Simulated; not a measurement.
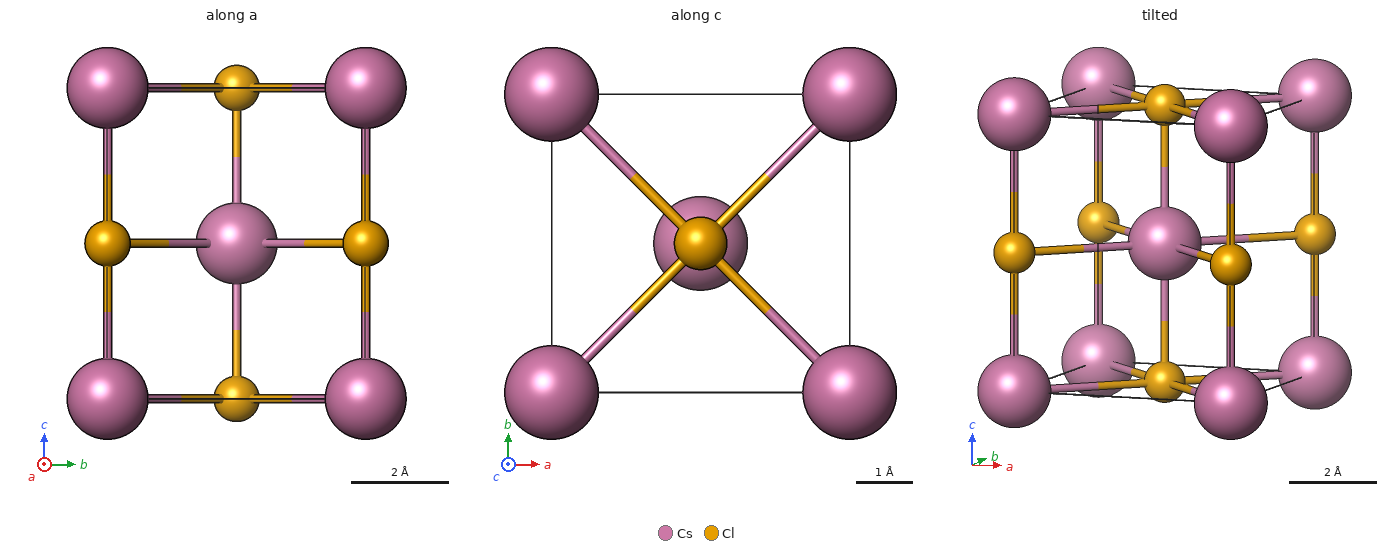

We look at a ball-and-stick model of the crystal along the a axis, along the c axis and slightly off an axis. The lines enclose the conventional unit cell; boundary atoms appear with their images.

Formula: CsCl. Symmetry: I4/mmm (No. 139), body-centred tetragonal lattice. It has 4 atoms to the cell (2 Cs, 2 Cl). Cs sits among six Cl in a distorted octahedral arrangement at about 3.2 to 3.8 Å. About every Cl there are six Cs in a distorted octahedral arrangement at about 3.2 to 3.8 Å. The bonds build a three-dimensional framework.

Its origin is a structure as deposited in the Crystallography Open Database. The cell was then strained or its atoms displaced on purpose. It went into a calculation with the program.

The PBEsol single point behind this (2 atoms in its input) needed 1.4 s (wall time) on one thread (processor not recorded). The program was a development build.
